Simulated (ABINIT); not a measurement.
## Run report: C, optical-spectrum calculation (part 2 of 2)

Continued. System: C (P-3m1, 4 atoms in the cell). Method: Kohn-Sham DFT of a periodic cell, LDA, PseudoDojo NC SR LDA v0.4.1 standard, no spin polarisation (ABINIT 10.8.3); cutoff 843.55 eV, 12×12×2 k-mesh, fermi-dirac of 0.05 eV. The structure derives from a Materials Project entry.

Geometry of the input (Å; fractional positions):
```
2.4562  0.0000  0.0000
-1.2281  2.1272  0.0000
0.0000  0.0000  24.1340
C  0.6667  0.3333  0.5705
C  0.3333  0.6667  0.4295
C  0.0000  0.0000  0.4295
C  0.0000  0.0000  0.5705
```

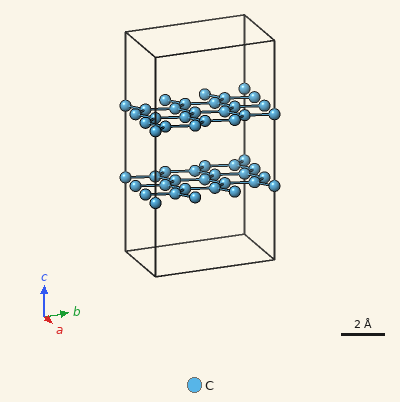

The structure as given in the input (ball-and-stick view of the 3 × 3 repeat of the cell, with the vacuum cut short, seen slightly off an axis). An atom can appear more than once, as a periodic image.

### The program's output, continued
```
--- !ResultsGS
iteration_state: {dtset: 1, }
comment   : Summary of ground state results
lattice_vectors:
- [  4.6415973,   0.0000000,   0.0000000, ]
- [ -2.3207986,   4.0197412,   0.0000000, ]
- [  0.0000000,   0.0000000,  45.6065750, ]
lattice_lengths: [   4.64160,    4.64160,   45.60658, ]
lattice_angles: [ 90.000,  90.000, 120.000, ] # degrees, (23, 13, 12)
lattice_volume:   8.5092837E+02
convergence: {deltae:  1.432E-12, res2:  5.665E-13, residm:  6.844E-07, diffor: null, }
etotal    :  -2.41196989E+01
entropy   :   0.00000000E+00
fermie    :  -7.08710340E-02
cartesian_stress_tensor: # hartree/bohr^3
- [  7.37842977E-05,   5.70135721E-15,   0.00000000E+00, ]
- [  5.70135721E-15,   7.37842976E-05,   0.00000000E+00, ]
- [  0.00000000E+00,   0.00000000E+00,   4.18263398E-05, ]
pressure_GPa:  -1.8574E+00
xred      :
- [  6.6667E-01,   3.3333E-01,   5.7048E-01,  C]
- [  3.3333E-01,   6.6667E-01,   4.2952E-01,  C]
- [  0.0000E+00,   0.0000E+00,   4.2953E-01,  C]
- [  0.0000E+00,   0.0000E+00,   5.7047E-01,  C]
cartesian_forces: # hartree/bohr
- [  2.32044709E-28,  -9.37797524E-28,  -7.67786242E-05, ]
- [ -6.96134126E-28,   6.69855375E-28,   7.67786242E-05, ]
- [ -6.96134126E-28,  -4.01913225E-28,   4.67987360E-04, ]
- [  1.16022354E-27,   6.69855375E-28,  -4.67987360E-04, ]
force_length_stats: {min:   7.67786242E-05, max:   4.67987360E-04, mean:   2.72382992E-04, }
...

 Integrated electronic density in atomic spheres:
 ------------------------------------------------
 Atom  Sphere_radius  Integrated_density
    1        2.00000          4.76552847
    2        2.00000          4.76552847
    3        2.00000          4.76378927
    4        2.00000          4.76378927
================================================================================

 ----iterations are completed or convergence reached----

 Mean square residual over all n,k,spin=   33.436E-10; max=  68.437E-08
 reduced coordinates (array xred) for    4 atoms
       0.666666666667      0.333333333333      0.570475440000
       0.333333333333      0.666666666667      0.429524560000
       0.000000000000      0.000000000000      0.429531230000
       0.000000000000      0.000000000000      0.570468770000
 rms dE/dt=  8.8299E-03; max dE/dt=  2.1343E-02; dE/dt below (all hartree)
    1       0.000000000000      0.000000000000      0.003501610084
    2       0.000000000000     -0.000000000000     -0.003501610084
    3       0.000000000000      0.000000000000     -0.021343300634
    4      -0.000000000000      0.000000000000      0.021343300634

 cartesian coordinates (angstrom) at end:
    1      1.22811375215468     0.70905180543509    13.76783153685036
    2     -0.00000000001764     1.41810361087019    10.36612861549268
    3      0.00000000000000     0.00000000000000    10.36628958900689
    4      0.00000000000000     0.00000000000000    13.76767056333614

 cartesian forces (hartree/bohr) at end:
    1      0.00000000000000    -0.00000000000000    -0.00007677862419
    2     -0.00000000000000     0.00000000000000     0.00007677862419
    3     -0.00000000000000    -0.00000000000000     0.00046798735981
    4      0.00000000000000     0.00000000000000    -0.00046798735981
 frms,max,avg= 1.9360920E-04 4.6798736E-04   0.000E+00  0.000E+00  0.000E+00 h/b

 cartesian forces (eV/Angstrom) at end:
    1      0.00000000000000    -0.00000000000000    -0.00394811559656
    2     -0.00000000000000     0.00000000000000     0.00394811559656
    3     -0.00000000000000    -0.00000000000000     0.02406487761049
    4      0.00000000000000     0.00000000000000    -0.02406487761049
 frms,max,avg= 9.9557852E-03 2.4064878E-02   0.000E+00  0.000E+00  0.000E+00 e/A
 length scales=  4.641597286100  4.641597286200 45.606575021500 bohr
              =  2.456227504327  2.456227504380 24.133960152343 angstroms
 Fermi (or HOMO) energy (hartree) =  -0.07087   Average Vxc (hartree)=  -0.12522
 Eigenvalues (hartree) for nkpt=  31  k points:
 kpt#   1, nband= 12, wtk=  0.00694, kpt=  0.0000  0.0000  0.2500 (reduced coord)
  -0.78648   -0.78120   -0.37185   -0.33702   -0.18120   -0.18120   -0.18094   -0.18094
   0.05656    0.07556    0.09976    0.11779
      occupation numbers for kpt#   1
   2.00000    2.00000    2.00000    2.00000    2.00000    2.00000    2.00000    2.00000
   0.00000    0.00000    0.00000    0.00000
 prteigrs : prtvol=0 or 1, do not print more k-points.

--- !EnergyTerms
iteration_state     : {dtset: 1, }
comment             : Components of total free energy in Hartree
kinetic             :  1.69201031687588E+01
hartree             :  1.87759034410042E+02
xc                  : -8.55627511493541E+00
Ewald energy        :  1.68949937888378E+02
psp_core            :  3.27249543670930E-01
local_psp           : -3.88223717881898E+02
non_local_psp       : -1.29595895371436E+00
internal            : -2.41196269396982E+01
'-kT*entropy'       : -7.20068878755844E-05
total_energy        : -2.41196989465861E+01
total_energy_eV     : -6.56330444172336E+02
band_energy         : -6.48693173068477E+00
...

 Cartesian components of stress tensor (hartree/bohr^3)
  sigma(1 1)=  7.37842977E-05  sigma(3 2)=  0.00000000E+00
  sigma(2 2)=  7.37842976E-05  sigma(3 1)=  0.00000000E+00
  sigma(3 3)=  4.18263398E-05  sigma(2 1)=  5.70135721E-15

-Cartesian components of stress tensor (GPa)         [Pressure= -1.8574E+00 GPa]
- sigma(1 1)=  2.17080898E+00  sigma(3 2)=  0.00000000E+00
- sigma(2 2)=  2.17080898E+00  sigma(3 1)=  0.00000000E+00
- sigma(3 3)=  1.23057340E+00  sigma(2 1)=  1.67739720E-10

================================================================================
== DATASET  2 ==================================================================

--- !DatasetInfo
iteration_state: {dtset: 2, }
dimensions: {natom: 4, nkpt: 31, mband: 24, nsppol: 1, nspinor: 1, nspden: 1, mpw: 7061, }
cutoff_energies: {ecut:  31.0, pawecutdg:  -1.0, }
electrons: {nelect:   1.60000000E+01, charge:   0.00000000E+00, occopt:   3.00000000E+00, tsmear:   1.83747000E-03, }
meta: {optdriver: 0, ionmov: 0, optcell: 0, iscf: -3, paral_kgb: 0, }
...

 mkfilename : getden/=0, take file _DEN from output of DATASET   1.

 Exchange-correlation functional for the present dataset will be:
  LDA: Perdew-Wang 92 LSD fit to Ceperley-Alder data - ixc=7
  J.P.Perdew and Y.Wang, PRB 45, 13244 (1992)

 Real(R)+Recip(G) space primitive vectors, cartesian coordinates (Bohr,Bohr^-1):
 R(1)=  4.6415973  0.0000000  0.0000000  G(1)=  0.2154431  0.1243861  0.0000000
 R(2)= -2.3207986  4.0197412  0.0000000  G(2)=  0.0000000  0.2487722  0.0000000
 R(3)=  0.0000000  0.0000000 45.6065750  G(3)=  0.0000000  0.0000000  0.0219267
 Unit cell volume ucvol=  8.5092837E+02 bohr^3
 Angles (23,13,12)=  9.00000000E+01  9.00000000E+01  1.20000000E+02 degrees

 getcut: wavevector=  0.0000  0.0000  0.0000  ngfft=  24  24 240
         ecut(hartree)=     31.000   => boxcut(ratio)=   2.06299
--------------------------------------------------------------------------------

================================================================================

--- !BeginCycle
iteration_state: {dtset: 2, }
solver: {iscf: -3, nstep: 120, nline: 4, wfoptalg: 0, }
tolerances: {tolwfr: 1.00E-12, }
...

     iter   Etot(hartree)      deltaE(h)  residm     vres2
 Non-SCF case, kpt    1 (  0.00000  0.00000  0.25000), residuals and eigenvalues=
  5.35E-13  8.96E-13  2.55E-13  6.23E-13  2.17E-13  2.60E-13  8.75E-13  7.91E-13
  9.64E-13  5.08E-13  5.05E-13  6.63E-13  9.07E-13  3.39E-13  3.83E-13  5.39E-13
  9.18E-13  5.76E-13  2.88E-13  9.20E-13  4.43E-13  6.41E-09  7.97E-07  1.76E-06
 -7.8648E-01 -7.8120E-01 -3.7185E-01 -3.3702E-01 -1.8120E-01 -1.8120E-01
 -1.8094E-01 -1.8094E-01  5.6563E-02  7.5560E-02  9.9765E-02  1.1779E-01
  1.4187E-01  1.6954E-01  2.0238E-01  2.3933E-01  2.3933E-01  2.4011E-01
  2.4011E-01  2.4306E-01  2.9186E-01  3.4804E-01  3.4867E-01  3.5224E-01
 prteigrs : prtvol=0 or 1, do not print more k-points.

--- !ResultsGS
iteration_state: {dtset: 2, }
comment   : Summary of ground state results
lattice_vectors:
- [  4.6415973,   0.0000000,   0.0000000, ]
- [ -2.3207986,   4.0197412,   0.0000000, ]
- [  0.0000000,   0.0000000,  45.6065750, ]
lattice_lengths: [   4.64160,    4.64160,   45.60658, ]
lattice_angles: [ 90.000,  90.000, 120.000, ] # degrees, (23, 13, 12)
lattice_volume:   8.5092837E+02
convergence: {deltae:  0.000E+00, res2:  0.000E+00, residm:  9.986E-13, diffor:  0.000E+00, }
etotal    :  -2.41196989E+01
entropy   :   0.00000000E+00
fermie    :  -7.08710316E-02
cartesian_stress_tensor: null
pressure_GPa: null
xred      :
- [  6.6667E-01,   3.3333E-01,   5.7048E-01,  C]
- [  3.3333E-01,   6.6667E-01,   4.2952E-01,  C]
- [  0.0000E+00,   0.0000E+00,   4.2953E-01,  C]
- [  0.0000E+00,   0.0000E+00,   5.7047E-01,  C]
cartesian_forces: null
force_length_stats: {min: null, max: null, mean: null, }
...

 Integrated electronic density in atomic spheres:
 ------------------------------------------------
 Atom  Sphere_radius  Integrated_density
    1        2.00000          4.76552846
    2        2.00000          4.76552846
    3        2.00000          4.76378929
    4        2.00000          4.76378929
================================================================================

 ----iterations are completed or convergence reached----

 Mean square residual over all n,k,spin=   57.739E-14; max=  99.856E-14
 reduced coordinates (array xred) for    4 atoms
       0.666666666667      0.333333333333      0.570475440000
       0.333333333333      0.666666666667      0.429524560000
       0.000000000000      0.000000000000      0.429531230000
       0.000000000000      0.000000000000      0.570468770000

 cartesian coordinates (angstrom) at end:
    1      1.22811375215468     0.70905180543509    13.76783153685036
    2     -0.00000000001764     1.41810361087019    10.36612861549268
    3      0.00000000000000     0.00000000000000    10.36628958900689
    4      0.00000000000000     0.00000000000000    13.76767056333614
 length scales=  4.641597286100  4.641597286200 45.606575021500 bohr
              =  2.456227504327  2.456227504380 24.133960152343 angstroms
 Eigenvalues (hartree) for nkpt=  31  k points:
 kpt#   1, nband= 24, wtk=  0.00694, kpt=  0.0000  0.0000  0.2500 (reduced coord)
  -0.78648   -0.78120   -0.37185   -0.33702   -0.18120   -0.18120   -0.18094   -0.18094
   0.05656    0.07556    0.09976    0.11779    0.14187    0.16954    0.20238    0.23933
   0.23933    0.24011    0.24011    0.24306    0.29186    0.34804    0.34867    0.35224
      occupation numbers for kpt#   1
   2.00000    2.00000    2.00000    2.00000    2.00000    2.00000    2.00000    2.00000
   0.00000    0.00000    0.00000    0.00000    0.00000    0.00000    0.00000    0.00000
   0.00000    0.00000    0.00000    0.00000    0.00000    0.00000    0.00000    0.00000
 prteigrs : prtvol=0 or 1, do not print more k-points.

--- !EnergyTerms
iteration_state     : {dtset: 2, }
comment             : Components of total free energy in Hartree
kinetic             :  1.69201032826005E+01
hartree             :  1.87759034410042E+02
xc                  : -8.55627511493541E+00
Ewald energy        :  1.68949937888378E+02
psp_core            :  3.27249543670930E-01
local_psp           : -3.88223717881898E+02
non_local_psp       : -1.29595902439101E+00
internal            : -2.41196268965332E+01
'-kT*entropy'       : -7.20068878797471E-05
total_energy        : -2.41196989034211E+01
...

--- !EnergyTermsDC
iteration_state     : {dtset: 2, }
comment             : '"Double-counting" decomposition of free energy'
band_energy         : -6.48693169191263E+00
Ewald energy        :  1.68949937888378E+02
psp_core            :  3.27249543670930E-01
xc_dc               : -1.86909882679819E+02
internal            : -2.41196269396825E+01
'-kT*entropy'       : -7.20068878797471E-05
total_energy_dc     : -2.41196989465704E+01
...

================================================================================
== DATASET  3 ==================================================================

--- !DatasetInfo
iteration_state: {dtset: 3, }
dimensions: {natom: 4, nkpt: 31, mband: 20, nsppol: 1, nspinor: 1, nspden: 1, mpw: 7061, }
cutoff_energies: {ecut:  31.0, pawecutdg:  -1.0, }
electrons: {nelect:   1.60000000E+01, charge:   0.00000000E+00, occopt:   3.00000000E+00, tsmear:   1.83747000E-03, }
meta: {optdriver: 8, wfk_task: 7, }
...

 mkfilename : getwfk/=0, take file _WFK from output of DATASET   2.

 Exchange-correlation functional for the present dataset will be:
  LDA: Perdew-Wang 92 LSD fit to Ceperley-Alder data - ixc=7
  J.P.Perdew and Y.Wang, PRB 45, 13244 (1992)

--------------------------------------------------------------------------------

 Computation of velocity matrix elements (DDK)

 Parameters extracted from the Abinit header:
    ecut:     31.0
    nkpt:    288
    mband:   24
    nsppol:  1
    nspinor: 1
    useylm:  0
    inclvkb: 2
    bmin: 1, bmax: 24
    Computing diagonal and off-diagonal matrix elements
    Between band index bmin: 1, bmax: 24

== END DATASET(S) ==============================================================
================================================================================

 -outvars: echo values of variables after computation  --------
            acell      4.6415972861E+00  4.6415972862E+00  4.5606575021E+01 Bohr
           etotal1    -2.4119698947E+01
           etotal2    -2.4119698947E+01
           etotal3     0.0000000000E+00
            fcart1     2.3204470851E-28 -9.3779752441E-28 -7.6778624191E-05
                      -6.9613412552E-28  6.6985537457E-28  7.6778624191E-05
                      -6.9613412552E-28 -4.0191322476E-28  4.6798735981E-04
                       1.1602235425E-27  6.6985537459E-28 -4.6798735981E-04
            fcart3     0.0000000000E+00  0.0000000000E+00  0.0000000000E+00
                       0.0000000000E+00  0.0000000000E+00  0.0000000000E+00
                       0.0000000000E+00  0.0000000000E+00  0.0000000000E+00
                       0.0000000000E+00  0.0000000000E+00  0.0000000000E+00
            rprim      1.0000000000E+00  0.0000000000E+00  0.0000000000E+00
                      -5.0000000000E-01  8.6602540380E-01  0.0000000000E+00
                       0.0000000000E+00  0.0000000000E+00  1.0000000000E+00
           strten1     7.3784297653E-05  7.3784297617E-05  4.1826339779E-05
                       0.0000000000E+00  0.0000000000E+00  5.7013572107E-15
           strten3     0.0000000000E+00  0.0000000000E+00  0.0000000000E+00
                       0.0000000000E+00  0.0000000000E+00  0.0000000000E+00
           xangst      1.2281137522E+00  7.0905180544E-01  1.3767831537E+01
                      -1.7639423608E-11  1.4181036109E+00  1.0366128615E+01
                       0.0000000000E+00  0.0000000000E+00  1.0366289589E+01
                       0.0000000000E+00  0.0000000000E+00  1.3767670563E+01
             xred      6.6666666667E-01  3.3333333333E-01  5.7047544000E-01
                       3.3333333333E-01  6.6666666667E-01  4.2952456000E-01
                       0.0000000000E+00  0.0000000000E+00  4.2953123000E-01
                       0.0000000000E+00  0.0000000000E+00  5.7046877000E-01
 Calculation completed.
```

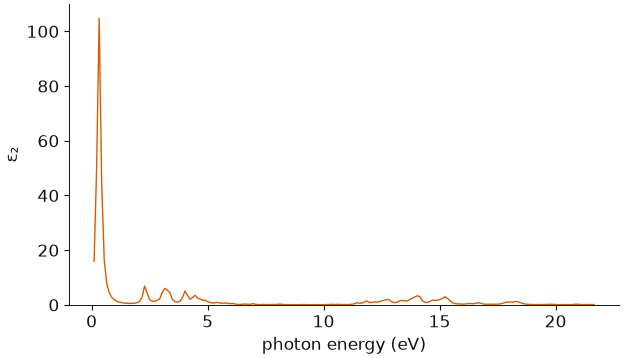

Imaginary part of the dielectric function (first component that the program prints). The highest peak, 104.7, lies at 0.33 eV.

Cost: the ABINIT run behind this (4 atoms in its input) took 6.3 min of wall time on one thread of Arm Neoverse V1. The host was shared with other jobs.
